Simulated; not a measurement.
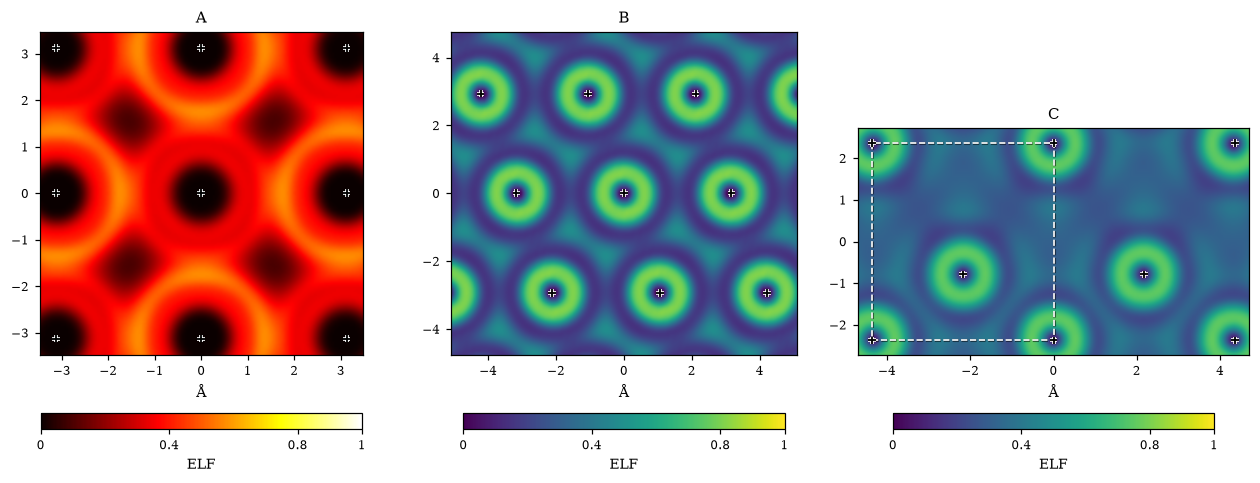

The electron localisation function of 3 systems, each on a plane through atoms (crosses mark nuclei in the plane).

Theory: DFT, LDA, PAW with the program's default frozen-core files, scalar-relativistic.

System 1: Zr, the (110) plane of the conventional cell. Space group R-3m; changed on purpose from its base cell (equal xy, yz and zx shear strains of +1 %, PAW files); computed pressure about −10 GPa in this cell.

System 2: SnSb, the (010) plane of the conventional cell. Space group Fm-3m; computed pressure about −5 GPa in this cell; computed without spin polarisation.

```
Sn Sb
1.0
     6.25023    0.00000    0.00000
     0.00000    6.25023    0.00000
     0.00000    0.00000    6.25023
Sn Sb
4 4
Direct
  0.00000 0.00000 0.00000
  0.50000 0.50000 0.00000
  0.50000 0.00000 0.50000
  0.00000 0.50000 0.50000
  0.50000 0.00000 0.00000
  0.00000 0.50000 0.00000
  0.00000 0.00000 0.50000
  0.50000 0.50000 0.50000
```

System 3: Tc, the (110) plane of the conventional cell. Space group P6₃/mmc; changed on purpose from its base cell (zz strain of -1 %, PAW files); computed pressure about −9 GPa in this cell; computed without spin polarisation.

```yaml
crystal:
  lattice:
    - [2.74000, 0.00000, 0.00000]
    - [-1.37000, 2.37291, 0.00000]
    - [0.00000, 0.00000, 4.35402]
  atoms:
    - { symbol: Tc, position: [0.33333, 0.66667, 0.25000] }
    - { symbol: Tc, position: [0.66667, 0.33333, 0.75000] }
```

Which map belongs to which system?

Panel A is system 2, SnSb: the plane holds Sn and Sb. Sn–Sb (3.13 Å): the ELF is about 0.55 at the midpoint. Panel B is system 1, Zr: the plane holds Zr. Zr–Zr (3.12 Å): the ELF is about 0.20 at the midpoint; no localised pair shows between them. Panel C is system 3, Tc: the plane holds Tc. Tc–Tc (2.69 Å): the ELF is about 0.30 at the midpoint.

Run times: 3 timed runs behind this took 5.3 to 8 s of wall time each, on one thread of Arm Neoverse V2 or Intel Xeon Platinum 8375C (Ice Lake). Launch command: `dft run input.yaml --threads 1 --pin off --max-ram 3072MiB --backend cpu --events-out ev --progress --plain --runs-dir out`. The hosts were shared, and the program was a development build.
